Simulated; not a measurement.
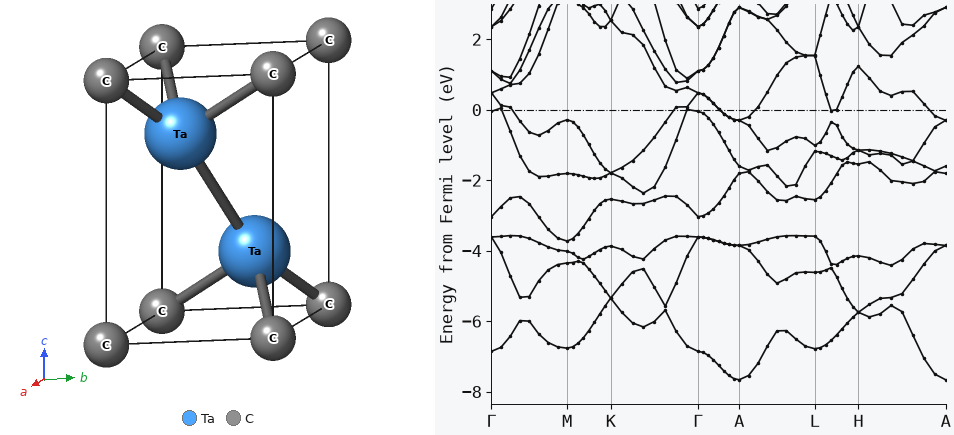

Band structure of CdI2-type Ta2C, space group P-3m1 (No. 164), 3 atoms in the cell (a = 3.106 Å, c = 4.946 Å (hexagonal axes)), beside the structure. Level of theory: PBEsol, all-electron LAPW, no spin polarisation, no spin-orbit coupling, 10×10×6 k mesh, Fermi-Dirac smearing of 0.05 eV. Energies are counted from the Fermi level. The path runs straight from each named point to the next.

A metal: bands cross the Fermi level along this path. At K the nearest levels lie 1.79 eV below and 2.53 eV above the Fermi level.

Spin-orbit coupling is left out, which matters for Ta. The cell is at −3 GPa in this functional. Bands are joined in order of energy, so crossings between the computed points show as kinks or gaps.

Timing: the PBEsol band structure behind this (3 atoms in its input) took 31 s on 2 threads of Arm Neoverse V2, with a peak memory of 0.54 GiB. The host was shared with other jobs. The program was a development build.
